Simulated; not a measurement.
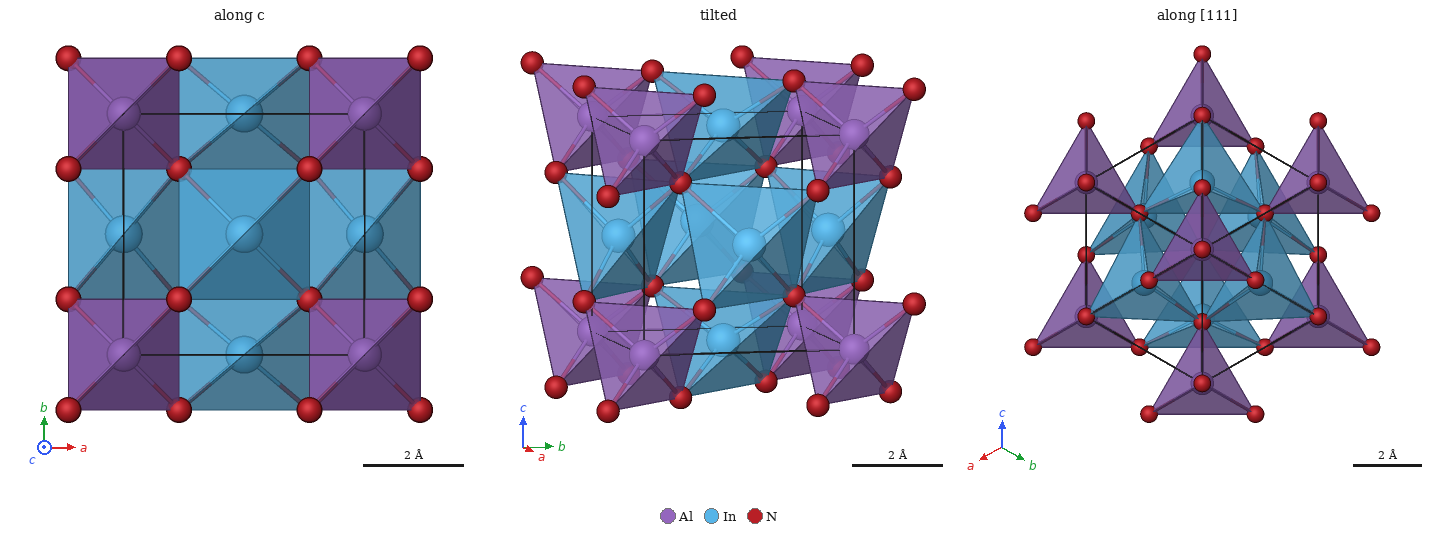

This polyhedral model is shown along the c axis, slightly off an axis and along [111]. The wireframe shows the conventional unit cell. A few atoms beyond the faces are included. Cell: a = 4.827 Å, b = 4.827 Å, c = 4.827 Å, α = 90.00°, β = 90.00°, γ = 90.00°.

State composition, symmetry and coordination.

- The solid is AlIn$_{3}$N$_{4}$.
- It takes space group P-43m (No. 215) on a primitive cubic lattice.
- Counting shared atoms by their share gives 1 Al, 3 In, 4 N, or 8 atoms.
- The polyhedra are AlN4 tetrahedra and InN4 tetrahedra; they share corners.
- Around each Al lie four N in a tetrahedral arrangement at about 1.9 Å. Each In atom has four N in a distorted tetrahedral arrangement at about 2.2 Å around it. About every N there are three In and one Al in a distorted tetrahedral arrangement (about 2.2 Å to In, 1.9 Å to Al).
- The bonds build a three-dimensional framework.

It goes back to a structure listed in the Materials Project, with elements exchanged, so it need not be a known form of the compound. The structure drawn was relaxed with DFT PBEsol, scalar-relativistic, plane waves, PAW.

Time and hardware: the PBEsol cell relaxation behind this (16 atoms in its input) took 36 s of wall time on 2 threads of virtual AMD Turin (Zen 5), with a peak memory of 0.81 GiB. The command was `dft run input.yaml --threads 2 --pin off --max-ram 5120MiB --backend cpu --events-out ev --progress --plain --runs-dir out`. The host was shared, and the program was a development build.
